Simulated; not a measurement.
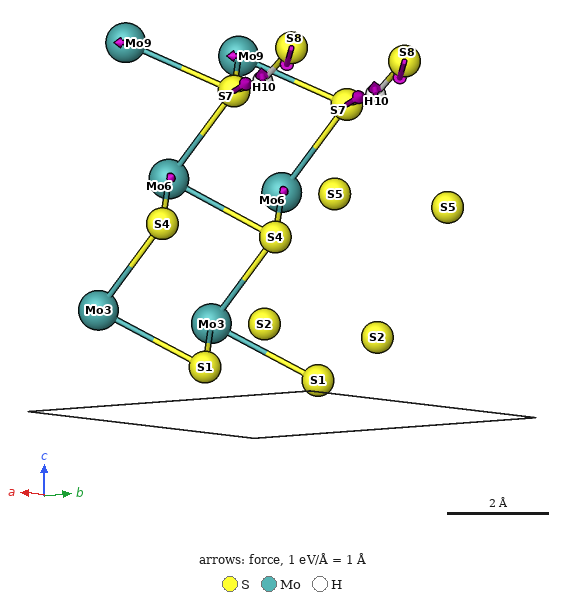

Starting geometry of a slab of composition Mo3HS6 (cut from the R3m phase) with the computed forces as purple arrows. A ball-and-stick model of the 2 × 1 repeat of the cell, outlined in the plane, without the vacuum, seen from a free direction.

Case: H put at a bridge S-S site. The slab is the (1 0 1) face of MoS2 with H on it. 5 atoms are held fixed.

Method: DFT PBEsol, scalar-relativistic, plane waves, PAW. (plane-wave cutoff 420 eV; k-point mesh 9 × 4 × 1; occupations gaussian; smearing width 0.05 eV; collinear spin; dipole correction; atoms relaxed in a fixed cell; force threshold 0.03 eV/Å; at most 70 steps)

**Is this structure relaxed? If not, where do the atoms go?**

It isn't relaxed: the largest force vector, on S8, is 1.13 eV/Å. The final displacements have little in common with the starting forces (cosine between the two patterns −0.09). H10 moves most: 1.31 Å at 39° to the normal (−c side). By element the largest moves are H 1.31 Å, Mo 0.25 Å, S 0.23 Å. The lattice vectors keep their values. Among the contacts that change: S8–H10 1.846 → 3.015 Å, S7–H10 1.789 → 1.472 Å, Mo6–Mo9 3.023 → 2.967 Å, S5–Mo6 2.400 → 2.419 Å. Bond angles that change, for instance: S4–Mo6–S7 82.5° → 79.1°, S5–Mo6–S8 82.7° → 85.9°, S7–Mo9–S8 143.4° → 146.2°. Over 14 accepted moves (15 points after the start) the energy falls by 0.368 eV per cell of the calculation. Largest force component left free by the constraints: 0.96 eV/Å at the start, 0.025 eV/Å at the end. 1 step only repeated the SCF at the same geometry. The run may lie on a higher electronic state than the lowest, so the end point isn't shown to be the ground-state structure. Cost: 23 min on 2 threads of Arm Neoverse V1 (shared host), peak memory 2 GiB.

Limits of the set-up: the periodic images lie only 3.1 Å apart, so the values are limited by the cell's size.
